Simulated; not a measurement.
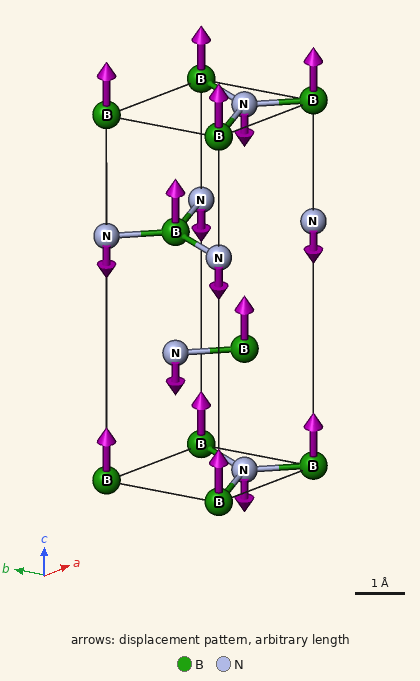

Lattice vibrations of solid BN relaxed at 9 GPa, space group R3m (No. 160), at the zone centre. The optical levels lie at 696, 1400 (×2) cm⁻¹. One mode is drawn. The purple arrows are the displacements of the atoms (eigenvector over the root of the mass), of arbitrary overall length and sign. The picture is a ball-and-stick view of the conventional cell (3 times the calculation's cell), seen from a free direction. Lengths and directions refer to the drawn axes.

These are results of DFT PBEsol, scalar-relativistic, plane waves, PAW, not measurements. Set-up: plane-wave cutoff 420 eV; k-point mesh 12 × 12 × 12; occupations fixed; target pressure 9 GPa; no spin polarisation.

Frequencies are those without the non-analytic (LO–TO) term.

> Which of these frequencies is the drawn mode's?

The level at 696 cm⁻¹. This is the A₁ mode, the lowest optical level, infrared- and Raman-active by symmetry. The B sublattice moves against the N sublattice, along c; the B–N bond lengths don't change to first order, so for these it is a bending, tilting or sliding motion; the kinetic energy is shared as B 56 %, N 44 %. Its infrared intensity is 4 (D/Å)²/amu.

Timing: the PBEsol phonon run behind this took 86 s (wall time) on one thread of Arm Neoverse V1, with a peak memory of 0.62 GiB. The command was `dft run input.yaml --threads 1 --pin off --max-ram 3072MiB --backend cpu --events-out ev --progress --plain --runs-dir out`. The host was shared, so the time is rough. The program was a development build.
